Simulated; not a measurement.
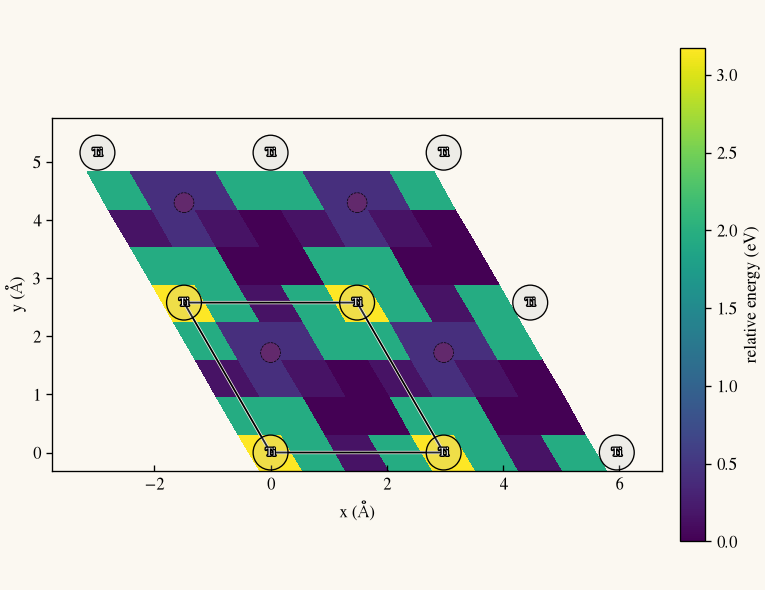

Energy landscape of N on a Ti₂O(001) slab cut from the P-3m1 phase (6 atoms of substrate and one adsorbate in a 1 × 1 cell). 
- One N atom a 1 × 1 cell is placed over a mesh of places on the rigid (0 0 1) surface, and only its height is relaxed.
- Places are given modulo a cell vector. The map is drawn in real space over the plane of the surface.
- Grid: 4 × 4 points.
- Energies are in eV, from the lowest grid point.
- This mesh misses the points at thirds of the hexagonal cell. With one adsorbate in each 1 × 1 cell, its nearest image is 3.0 Å away, so neighbouring adsorbates interact.
- All numbers below come from an electronic-structure code, DFT PBE, scalar-relativistic, plane waves, PAW.

In the figure: one coloured cell a grid point, labelled circles for the atoms of the top layer and small ones for the second layer, the outline of one cell of the 2 × 2 shown. 

Q: Describe this landscape.

A: The lowest grid point is at (2/4, 1/4) of the cell vectors [nearest 1 Ti at 1.65 Å]. The highest grid point, the top site over a surface Ti atom, (0/4, 0/4) of the cell vectors, lies 3.17 eV above the lowest. At the lowest point the adsorbate has 1 Ti at 1.65 Å as nearest neighbours, at the highest 1 Ti at 1.69 Å. Its relaxed height above the top atom is 1.03 Å at the lowest and 1.69 Å at the highest point.

The values on the grid:

```tsv
place along a₂ ↓, place along a₁ →	0/4	1/4	2/4	3/4
3/4	1.95	0.42	0.42	1.95
2/4	0.16	0.42	0.16	0.00
1/4	1.95	1.95	0.00	0.00
0/4	3.17	1.95	0.16	1.95
```
